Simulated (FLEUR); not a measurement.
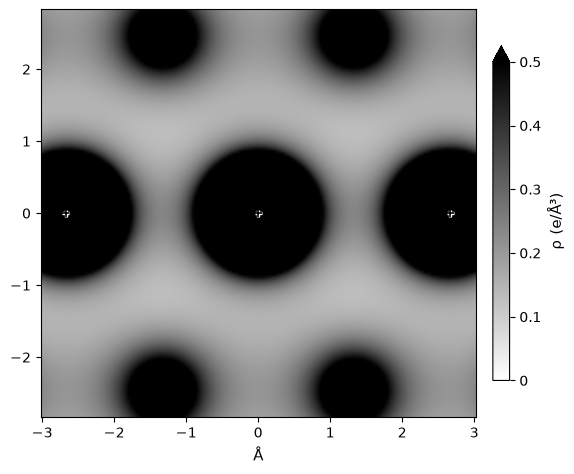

The electron density on a plane through atoms (crosses mark nuclei in the plane).

All numbers below come from Kohn-Sham DFT of a periodic cell, PBEsol, all-electron in FLEUR MaX-R8.1 (later development tree).

Candidates:
A. Al₂Ru, a = 3.12 Å, b = 3.12 Å, c = 8.44 Å, α = 90.00°, β = 90.00°, γ = 90.00°. Space group I4/mmm; a cell that goes back to a database of computed crystals (as listed there, or changed since), not necessarily the ambient phase.
B. Zn, a = 2.67 Å, b = 2.67 Å, c = 4.97 Å, α = 90.00°, β = 90.00°, γ = 120.00°. Space group P6₃/mmc.
C. HfN, a = 3.13 Å, b = 3.13 Å, c = 5.42 Å, α = 90.00°, β = 90.00°, γ = 120.00°. Space group P6₃/mmc; a cell that goes back to a database of computed crystals (as listed there, or changed since), not necessarily the ambient phase.

Q: Which system is this?

A: Candidate B: Zn on the (100) plane of the conventional cell, which holds Zn. Zn–Zn (2.67 Å): the density is about 0.24 e/Å³ at the midpoint.

Wall times: PBEsol band structure (4 atoms), 2.8 min; PBEsol single point (2 runs, 2 to 3 atoms), 73 s to 13 min each. They ran on one thread of various AMD EPYC and Intel Xeon processors. Each time covers all that its run computed. The hosts were shared with other jobs.
